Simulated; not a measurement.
A series of calculations on MgRh

### Vibrations

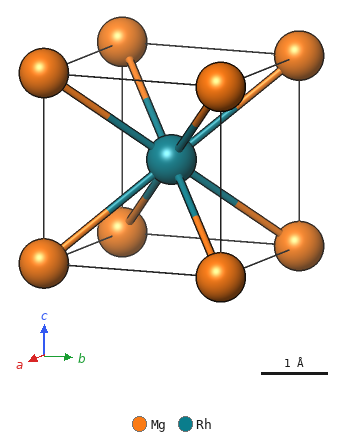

Phonons of a crystal of MgRh relaxed at 25 GPa, space group Pm-3m (No. 221), at the zone centre. The picture is a ball-and-stick view of the cell of the calculation, seen slightly off an axis.

These are results of an electronic-structure code, DFT PBEsol, scalar-relativistic, plane waves, PAW, not measurements.

Input file:
```yaml
crystal:
  lattice:
    - [2.9410796603, 0.0, 0.0]
    - [0.0, 2.9410796603, 0.0]
    - [0.0, 0.0, 2.9410796603]
  atoms:
    - { symbol: Mg, position: [0.0, 0.0, 0.0] }
    - { symbol: Rh, position: [0.5, 0.5, 0.5] }
basis:
  ecutwfc: 420
kpoints:
  mp_grid: { grid: [14, 14, 14] }
hamiltonian:
  xc: pbesol
scf:
  occupations: { method: fermi_dirac, width: 0.15 }
output:
  eigenvalues: true
phonons:
  method: dfpt
  eigenvectors: true
```

Run as
```bash
dft run input.yaml --threads 1 --pin off --max-ram 3072MiB --backend cpu --events-out ev --progress --plain --runs-dir out
```

The frequencies depend somewhat on the k-mesh and the smearing.

Question: Which optical modes does it have, at what frequencies, and is it stable there?

Answer: The calculation's cell holds 2 atoms, so there are 3 optical modes, in 1 level. The optical modes span T₁u. No level is unstable.

| level | symmetry | frequency (cm⁻¹) | activity |
| --- | --- | --- | --- |
| 1 | T₁u | 358 | infrared-active |

The crystal is a metal, so free carriers screen the infrared response.

The displacement patterns (one member of each degenerate set):

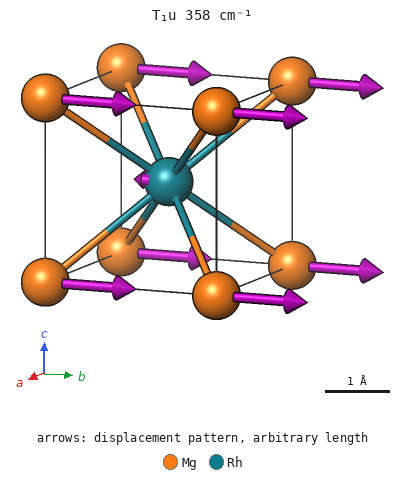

### One mode

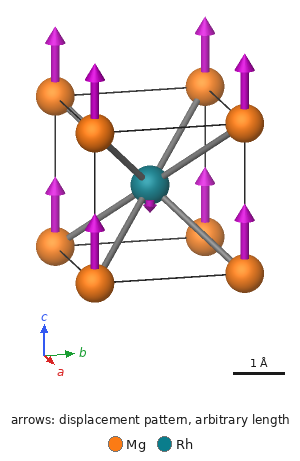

One vibrational mode of crystalline MgRh at the zone centre. The purple arrows are the displacements of the atoms (eigenvector over the root of the mass), of arbitrary overall length and sign. A ball-and-stick model of the cell of the calculation, seen slightly off an axis.

Method: DFT PBEsol, scalar-relativistic, plane waves, PAW.

Input file:
```yaml
crystal:
  lattice:
    - [3.0853809542, 0.0, 0.0]
    - [0.0, 3.0853809542, 0.0]
    - [0.0, 0.0, 3.0853809542]
  atoms:
    - { symbol: Mg, position: [0.0, 0.0, 0.0] }
    - { symbol: Rh, position: [0.5, 0.5, 0.5] }
basis:
  ecutwfc: 420
kpoints:
  mp_grid: { grid: [14, 14, 14] }
hamiltonian:
  xc: pbesol
scf:
  occupations: { method: fermi_dirac, width: 0.15 }
output:
  eigenvalues: true
phonons:
  method: dfpt
  eigenvectors: true
```

Launched with:
```bash
dft run input.yaml --threads 1 --pin off --max-ram 3072MiB --backend cpu --events-out ev --progress --plain --runs-dir out
```

The frequencies depend somewhat on the k-mesh and the smearing.

Q: Describe the mode and give its frequency.

A: This is the T₁u mode (triply degenerate; one member of the set is drawn) at 286 cm⁻¹, the only optical level, infrared-active by symmetry. The Mg sublattice moves against the Rh sublattice, along c; the kinetic energy is shared as Mg 81 %, Rh 19 %. The crystal is a metal, so free carriers screen the infrared response.

### One mode

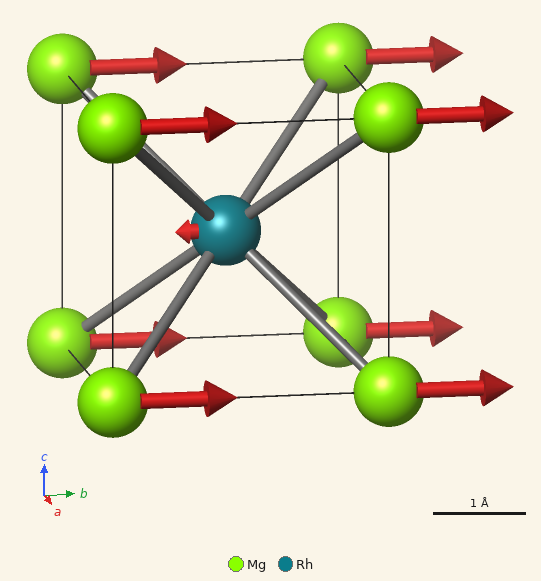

One vibrational mode of solid MgRh at 0.98 times its rest volume at the zone centre. Displacements are drawn as red arrows; their common scale and sign are arbitrary. A ball-and-stick model of the cell of the calculation, seen slightly off an axis.

Theory: DFT PBEsol, scalar-relativistic, plane waves, PAW.

The input:
```yaml
crystal:
  lattice:
    - [3.0646730756, 0.0, 0.0]
    - [0.0, 3.0646730756, 0.0]
    - [0.0, 0.0, 3.0646730756]
  atoms:
    - { symbol: Mg, position: [0.0, 0.0, 0.0] }
    - { symbol: Rh, position: [0.5, 0.5, 0.5] }
basis:
  ecutwfc: 420
kpoints:
  mp_grid: { grid: [14, 14, 14] }
hamiltonian:
  xc: pbesol
scf:
  occupations: { method: fermi_dirac, width: 0.15 }
output:
  eigenvalues: true
phonons:
  method: dfpt
  eigenvectors: true
```

Launched with:
```bash
dft run input.yaml --threads 1 --pin off --max-ram 3072MiB --backend cpu --events-out ev --progress --plain --runs-dir out
```

The frequencies depend somewhat on the k-mesh and the smearing.

Question: What mode is this, and where does it lie in the spectrum?

Answer: This is the T₁u mode (triply degenerate; one member of the set is drawn) at 296 cm⁻¹, the only optical level, infrared-active by symmetry. The Mg sublattice moves against the Rh sublattice, along b; the kinetic energy is shared as Mg 81 %, Rh 19 %. The crystal is a metal, so free carriers screen the infrared response.

### Softest mode

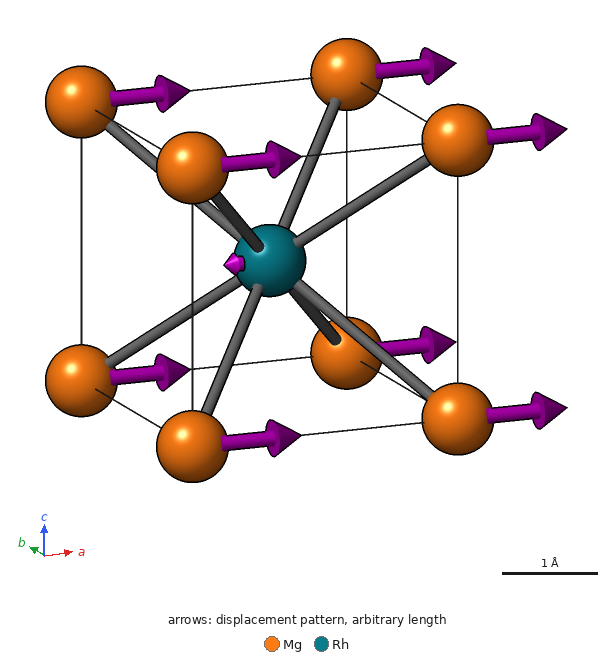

The lowest optical mode of crystalline MgRh relaxed at 8 GPa, space group Pm-3m (No. 221), at the zone centre. Displacements are drawn as purple arrows; their common scale and sign are arbitrary. A ball-and-stick model of the cell of the calculation, seen slightly off an axis.

Method: DFT PBEsol, scalar-relativistic, plane waves, PAW. Settings: plane-wave cutoff 420 eV; k-point mesh 14 × 14 × 14; occupations fermi dirac; smearing width 0.15 eV; target pressure 8 GPa; no spin polarisation.

The frequencies depend somewhat on the k-mesh and the smearing.

Q: Is the structure stable against all modes at this point?

A: Yes: this softest mode has a real frequency, and so have all others here. That speaks for this wave vector alone: the rest of the zone wasn't checked in this run. This is the T₁u mode (triply degenerate; one member of the set is drawn) at 313 cm⁻¹, the only optical level, infrared-active by symmetry. The Mg sublattice moves against the Rh sublattice, along a; the kinetic energy is shared as Mg 81 %, Rh 19 %. The crystal is a metal, so free carriers screen the infrared response.

### Softest mode

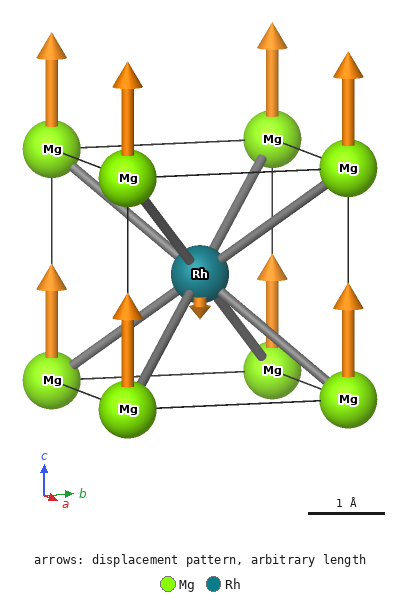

The lowest optical mode of crystalline MgRh at 1.02 times its rest volume, space group Pm-3m (No. 221), at the zone centre. The orange arrows give the relative displacements of the atoms. The picture is a ball-and-stick view of the cell of the calculation, seen slightly off an axis.

All numbers below come from an electronic-structure code, DFT PBEsol, scalar-relativistic, plane waves, PAW. Set-up: plane-wave cutoff 420 eV; k-point mesh 14 × 14 × 14; occupations fermi dirac; smearing width 0.15 eV; no spin polarisation.

The frequencies depend somewhat on the k-mesh and the smearing.

Is this crystal at a minimum with respect to the drawn distortion?

Yes: this softest mode has a real frequency, and so have all others here. That speaks for this wave vector alone: the rest of the zone wasn't checked in this run. This is the T₁u mode (triply degenerate; one member of the set is drawn) at 276 cm⁻¹, the only optical level, infrared-active by symmetry. The Mg sublattice moves against the Rh sublattice, along c; the kinetic energy is shared as Mg 81 %, Rh 19 %. The crystal is a metal, so free carriers screen the infrared response.

Time and hardware: 5 timed runs behind this (PBEsol phonon) needed 23 to 40 s of wall time each (median 31 s), on one thread of Arm Neoverse V1 or Arm Neoverse V2. The hosts were shared with other jobs. The program was a development build.
